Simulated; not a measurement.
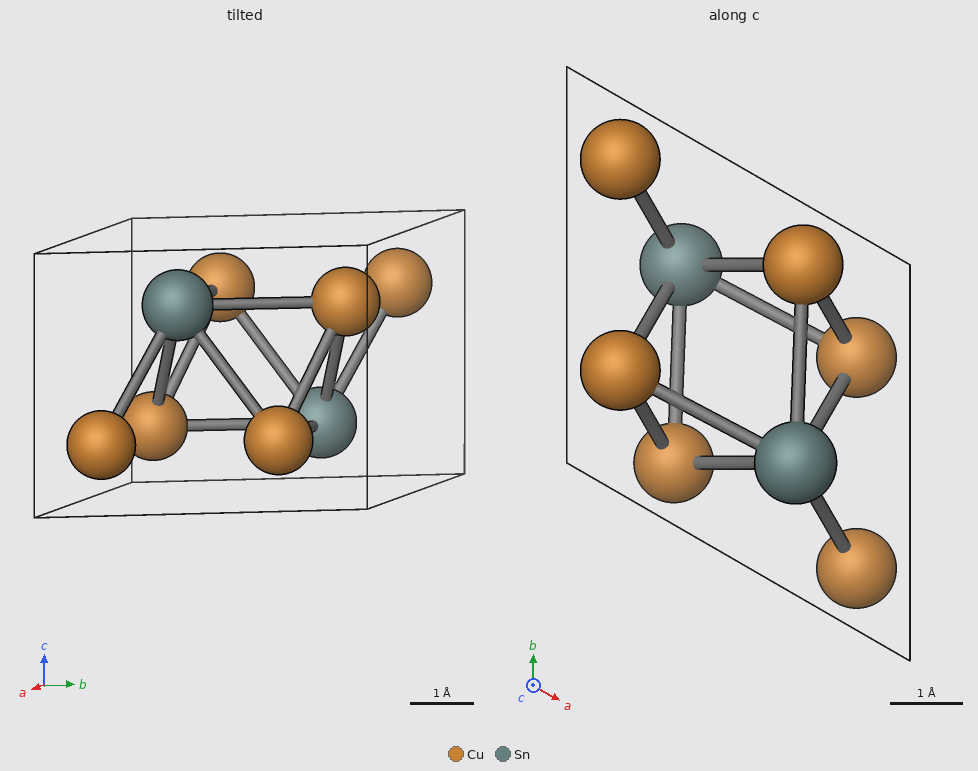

An orthographic ball-and-stick view of the structure, slightly off an axis and along the c axis. Lines trace the edges of the conventional unit cell.

**What composition does the cell have?**

Cu3Sn. The cell holds 6 Cu, 2 Sn, counting shared atoms by their share.

**Identify the Bravais lattice.**

Primitive hexagonal.

**Which space group does it belong to?**

P6_3/mmc (No. 194), with Cu on 6h and Sn on 2c.

Starting structure: a structure listed in the Materials Project. Earlier steps of the study may have refined or changed the cell and positions. It was run through an electronic-structure code as a DFT input.

At this level of theory the cell isn't at rest (compressed, at 5 GPa), so its distances can differ from those at equilibrium, the more so the softer the solid.

The PBE single point behind this (8 atoms in its input) took 4.9 s (wall time) on one thread of Intel Xeon 6975P-C (Granite Rapids), with a peak memory of 0.52 GiB. The host was shared with other jobs. The program was a development build.
